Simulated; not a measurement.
## Electronic structure of Al₂Cu in real space

```cif
data_structure
_symmetry_space_group_name_H-M 'P 1'
_symmetry_Int_Tables_number 1
_cell_length_a 2.8847
_cell_length_b 4.1212
_cell_length_c 4.1212
_cell_angle_alpha 90.000
_cell_angle_beta 90.000
_cell_angle_gamma 90.000
_cell_volume 48.99
loop_
_atom_site_label
_atom_site_type_symbol
_atom_site_fract_x
_atom_site_fract_y
_atom_site_fract_z
_atom_site_occupancy
Al1 Al 0.50000 0.50000 0.00782 1
Al2 Al 0.50000 0.00000 0.46554 1
Cu1 Cu 0.00000 0.00000 0.01131 1
```

Space group Pmm2; a point of a scan over the structure, not its minimum; a structure from a database of computed crystals, not necessarily the ambient phase; changed on purpose from its base cell (mode 9 frozen in at -0.142 Å, equal normal strain along x and y +0.0000); not relaxed (largest force 1.7 eV/Å); computed without spin polarisation; PAW files of the earlier set (soft_1).

Level of theory: DFT PBE, scalar-relativistic, plane waves, PAW.

In a PAW calculation such maps are meaningful between the atoms, not at the nuclei.

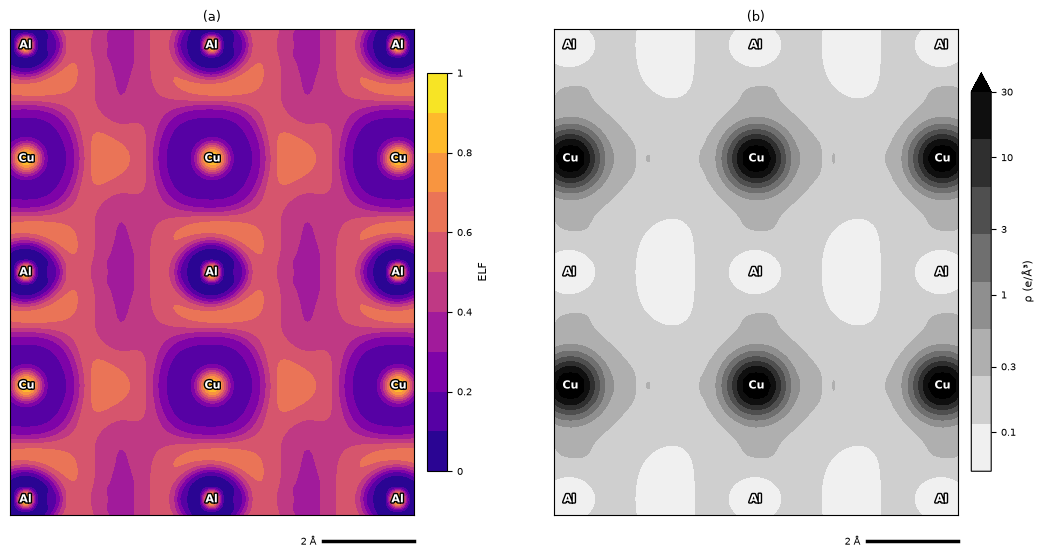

Figure 1. (a) ELF; (b) valence charge density (pseudo) on the (11̄0) plane of the conventional cell.

Q: Interpret the plot.

A:
- The plane passes through Al and Cu nuclei.
- Al–Cu (2.52 Å): the density is about 0.3 e/Å³ at the midpoint; the ELF peaks at about 0.65 between the atoms.
- Between the atoms the lowest density in this plane is 0.08 e/Å³.
- The features right at Cu lie inside the PAW spheres, where the map follows smoothed inner orbitals and isn't to be read closely.

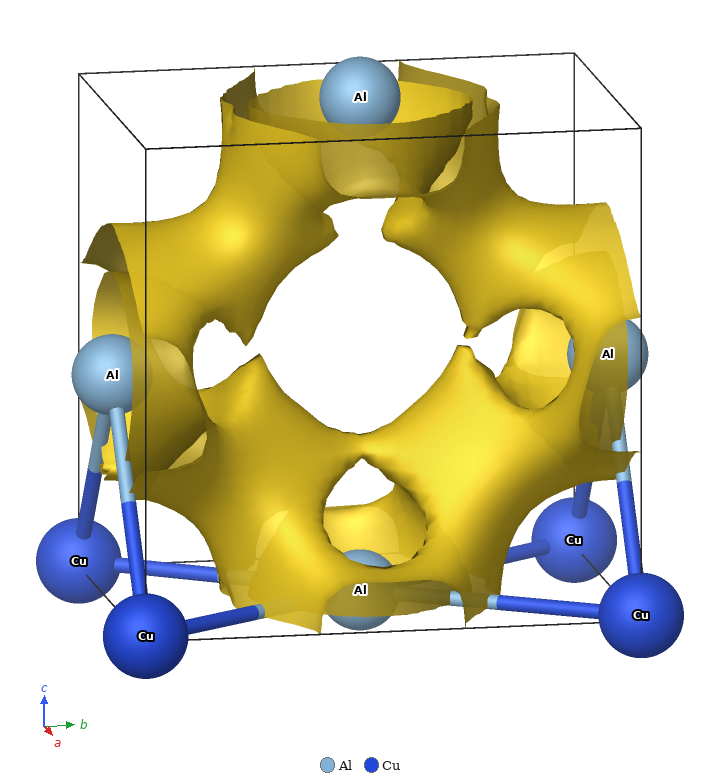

Figure 2. Isosurface of the electron localisation function at 0.55 (yellow), seen slightly off an axis. Core shells and regions of very low density are left out. Sticks mark near contacts.

Q: Identify the bonds, lone pairs and shells in this picture.

A: The surface consists of one network that runs through the whole crystal, counted in one cell of 3 atoms. Regions shared between cells count once. Along the contacts the grid gives the following. Al–Cu (2.36 Å): the ELF peaks at about 0.60 between the atoms.

Q: Does the calculation make it a metal, or give it a gap?

A: It has no gap at the Fermi level in this calculation.

Cost: the PBE single point behind this (3 atoms in its input) took 41 s of wall time on 2 threads of Arm Neoverse N1, with a peak memory of 0.58 GiB. Command: `dft run input.yaml --threads 2 --pin off --max-ram 4096MiB --backend cpu --events-out ev --progress --plain --runs-dir out`. The host was shared, and the program was a development build.
